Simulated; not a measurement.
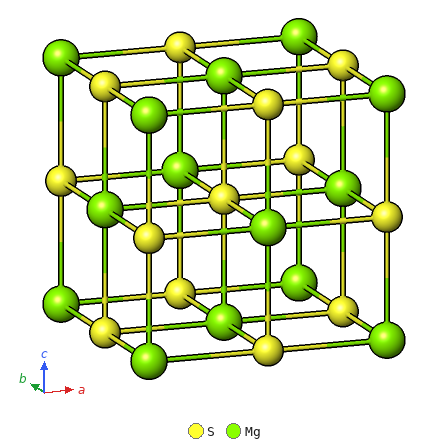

System: MgS, space group Fm-3m (No. 225). The picture shows the conventional cell.

Structure:
```xyz
2
Lattice="0.0000 2.6016 2.6016 2.6016 0.0000 2.6016 2.6016 2.6016 0.0000" Properties=species:S:1:pos:R:3 pbc="T T T"
S     2.6016    2.6016    2.6016
Mg    0.0000    0.0000    0.0000
```

Method: plane-wave DFT, no spin polarisation; energies at scaled volumes of the given cell, shape and fractions fixed, counted from the fit's minimum, third-order Birch-Murnaghan fit. Level: r2SCAN.

k mesh 9×9×9; occupations Fermi–Dirac; smearing width 0.05 eV; potentials built-in PAW; wave cutoff 500 eV; density cutoff 2000 eV.

Describe the result: the energy and pressure against volume. The volume takes the values 16.55, 16.91, 17.26, 17.61, 17.96, 18.31, 18.67 Å³/atom.

A third-order Birch–Murnaghan fit gives V0 = 17.61 Å³/atom, B0 = 79.8 GPa and B′ = 4.0. The energy is 17.43 meV/atom at volume 16.55 Å³/atom and 14.37 meV/atom at 18.67 Å³/atom; the lowest computed point is at volume 17.61 Å³/atom (0.00 meV/atom), in a single well. The pressure falls from 5.58 GPa at volume 16.55 Å³/atom to −4.14 GPa at 18.67 Å³/atom, and changes sign near 17.61 Å³/atom.

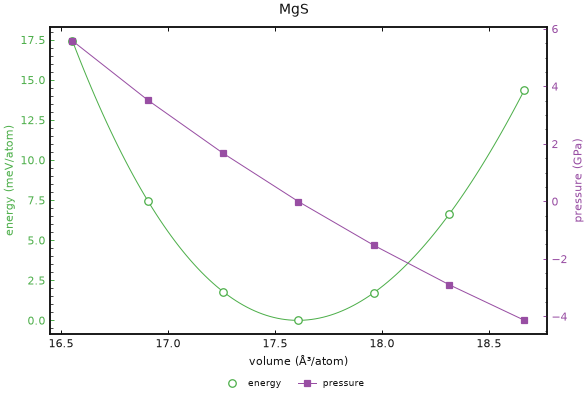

A run of the r2SCAN equation of state behind this (2 atoms in its input) took 23 s on one thread of Intel Xeon at 2.3 GHz. The host was shared, and the program was a development build.
